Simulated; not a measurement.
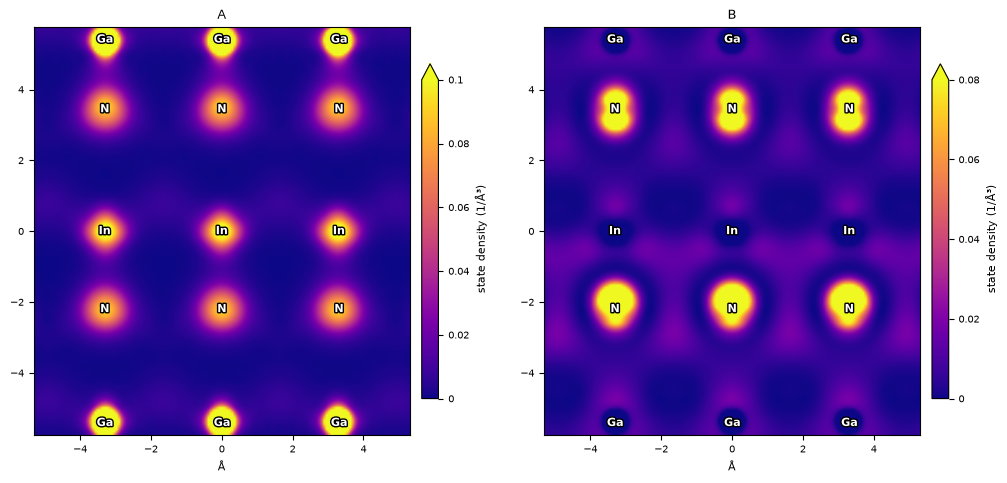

InGa3N4: densities of the states in two energy windows, on the (010) plane of the conventional cell.

Space group P3m1. The cell comes from a database of computed structures, not from a measurement.

Method: DFT PBE, scalar-relativistic, plane waves, PAW.

Core electrons are frozen (PAW), so the fields are smoothed inside the atomic spheres.

```
CELL_PARAMETERS angstrom
3.30561 0.00000 0.00000
-1.65280 2.86274 0.00000
0.00000 0.00000 10.82516
ATOMIC_POSITIONS crystal
In 0.00000 0.00000 0.99853
Ga 0.66667 0.33333 0.25949
Ga 0.66667 0.33333 0.73801
Ga 0.00000 0.00000 0.49822
N 0.66667 0.33333 0.07996
N 0.66667 0.33333 0.55597
N 0.00000 0.00000 0.31644
N 0.00000 0.00000 0.79518
```

Q: The windows, about the valence-band maximum, are −15.7 to −14.9 eV and +0.6 to +1.2 eV. Which panel shows which?

A: Panel A: −15.7 to −14.9 eV, a separate group of bands (semicore or deep states), mainly N 2s (40 %), Ga 3d (35 %) and In 4d (10 %).
Panel B: +0.6 to +1.2 eV, the bottom of the conduction band, mainly N 2s (35 %), Ga 4s (30 %) and N 2p (20 %).
The characters are Löwdin shares on a minimal set of atomic orbitals.

Cost: of two timed runs behind this (inputs of 8 atoms), the shorter took 9 s of wall time and the longer 64 s, on 2 threads of Intel Xeon Platinum 8259CL (Skylake/Cascade Lake). Launch command: `dft run input.yaml --threads 2 --pin off --max-ram 4096MiB --backend cpu --events-out ev --progress --plain --runs-dir out`. The hosts were shared, so the times are rough. The program was a development build.
